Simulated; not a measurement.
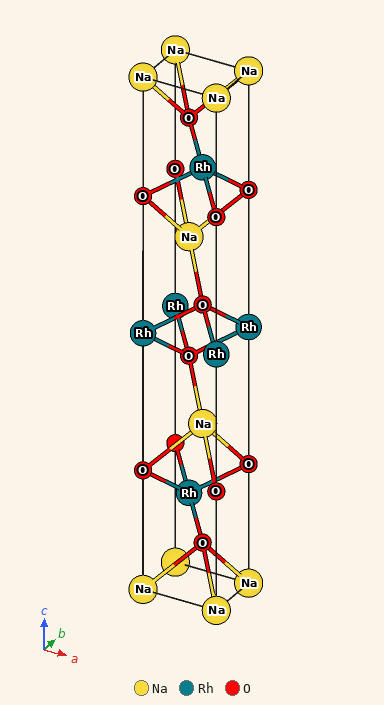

The image is a ball-and-stick drawing of a crystal, viewed slightly off an axis. The parallelepiped is the conventional unit cell. Cell: a = 3.16 Å, b = 3.16 Å, c = 15.50 Å, α = 90.00°, β = 90.00°, γ = 120.00°.

Starting structure: a structure as deposited in the Crystallography Open Database. Earlier steps of the study may have refined or changed the cell and positions. An electronic-structure calculation with the program was run on it.

Q: Caption:

A: Its composition is NaRhO2. Space group: R-3m (No. 166). Lattice: rhombohedral (trigonal R). In terms of structure types, this is α-NaFeO₂ type. There are 12 atoms in the cell: 3 Na, 3 Rh, 6 O. Na is surrounded by six O in a distorted octahedral arrangement at about 2.4 Å. Rh is surrounded by six O in a distorted octahedral arrangement at about 2.1 Å. Each O has three Na and three Rh in a distorted octahedral arrangement (about 2.4 Å to Na, 2.1 Å to Rh). With all bonds counted the structure is a three-dimensional framework. Leaving out the bonds to Na, what remains is RhO2 layers parallel to (001).

Setup: DFT PBE, scalar-relativistic, plane waves, PAW; E_cut = 420 eV, k-points about 0.19 Å⁻¹ apart, Gaussian smearing of 0.02 eV, no spin polarisation.

Q: Predict the gap.

A: A semiconductor at this level, with a gap of 1.25 eV, indirect.

Q: What charge does Bader's analysis assign to each element?

A: Na +0.86 e; Rh +1.17 e; O -1.02 e.

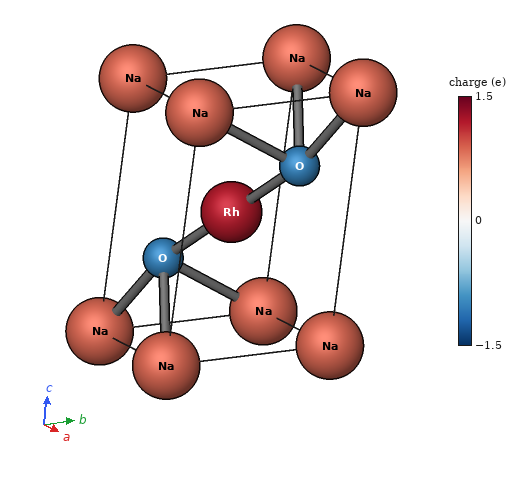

The atoms coloured by those charges. The run's cell of 4 atoms is drawn in a reduced setting, so axes and origin can differ from the first picture.

Q: Is the structure relaxed at this level of theory?

A: Yes. All forces vanish to within 0.01 eV/Å. The pressure is 0.0 GPa, close to zero.

Run time: the PBE single point behind this (4 atoms in its input) took 49 s (wall time) on one thread of Arm Neoverse V2. Command: `dft run input.yaml --threads 1 --pin off --max-ram 2560MiB --backend cpu --events-out ev --progress --plain --runs-dir out`. The host was shared, so the time is rough. The program was a development build.
